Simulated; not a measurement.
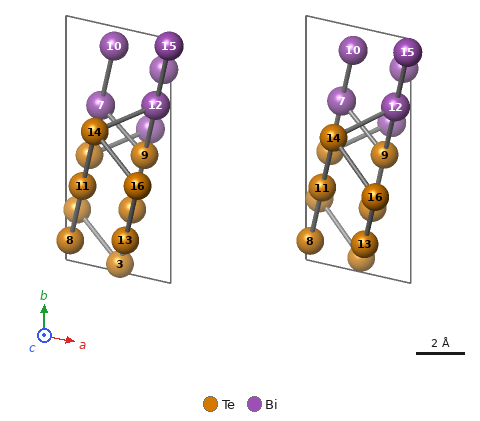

Two geometries of a slab of composition Bi3Te5 (cut from the R3m phase), drawn at one scale. One is the start of a relaxation, the other its converged end. A ball-and-stick model of the cell of the calculation, outlined in the plane, without the vacuum, seen along the c axis.

All numbers below come from an electronic-structure code, DFT PBE, scalar-relativistic, plane waves, PAW. (plane-wave cutoff 420 eV; k-point mesh 8 × 4 × 1; occupations gaussian; smearing width 0.1 eV; no spin polarisation; dipole correction; atoms relaxed in a fixed cell; force threshold 0.02 eV/Å; at most 60 steps)

Question: Which of the two is the end point?

Answer: The right one is the relaxed one. Case: (1 0 1) slab, atoms relaxed. The slab is the (1 0 1) face of Bi2Te3. Over 8 geometry steps the energy falls by 1.505 eV per cell of the calculation. The largest force component goes from 0.89 to 0.013 eV/Å. The largest moves relative to the structure's centre, 0.48 Å, are those of Te atoms. By element the largest moves are Te 0.48 Å, Bi 0.29 Å. The cell doesn't change. Near-neighbour distances that change, for instance: Te–Te 3.270 → 2.745 Å, Bi–Te 3.149 → 3.565 Å, Bi–Te 3.149 → 3.465 Å, Bi–Bi 3.404 → 3.088 Å. Bond angles that change, for instance: Te–Te–Bi 91.6° → 100.3°, Te–Bi–Bi 93.6° → 101.0°, Te–Te–Bi 91.6° → 97.9°.

The PBE relaxation behind this (16 atoms in its input) took 61 min (wall time) on 2 threads of Arm Neoverse V1, with a peak memory of 3.4 GiB. The command was `dft run input.yaml --threads 2 --pin off --max-ram 5120MiB --backend cpu --events-out ev --progress --plain --runs-dir out`. The host was shared, so the time is rough. The program was a development build.
